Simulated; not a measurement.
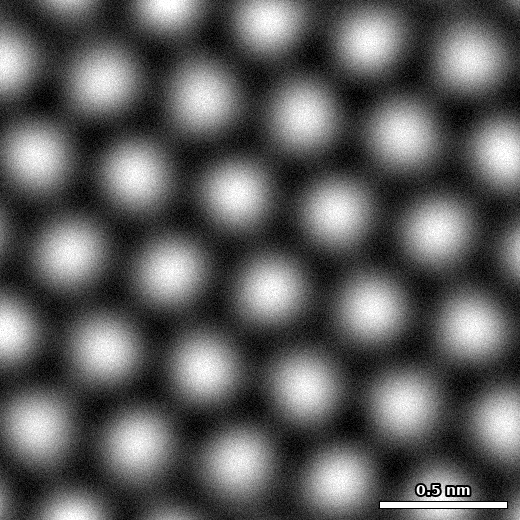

HRTEM-like image of Ge (P6_3/mmc, No. 194) along [001]. Simulated in the weak-phase-object approximation with neutral-atom potentials: 200 kV, Cs = 1.20 mm, defocus −658 Å (negative is underfocus), defocus spread 20 Å, aperture 0.41 1/Å. Shot noise was added. Atomic positions: coordinates from a relaxation with DFT PBE, scalar-relativistic, plane waves, PAW.

> What point resolution do these settings give, and which lattice spacings pass?

About 2.4 Å (0.66 |Cs|^(1/4) λ^(3/4) with λ = 0.0251 Å). The spacings that carry visible contrast are {100} at 3.51 Å.

> Do the atom columns appear dark or bright, and why?

Dark. With positive Cs and underfocus sin χ is negative over the pass band, so the strongest columns (Ge) come out darker than the background.

Time and hardware: the PBE cell relaxation behind this (4 atoms in its input) took 46 s of wall time on one thread (processor not recorded). The program was a development build.
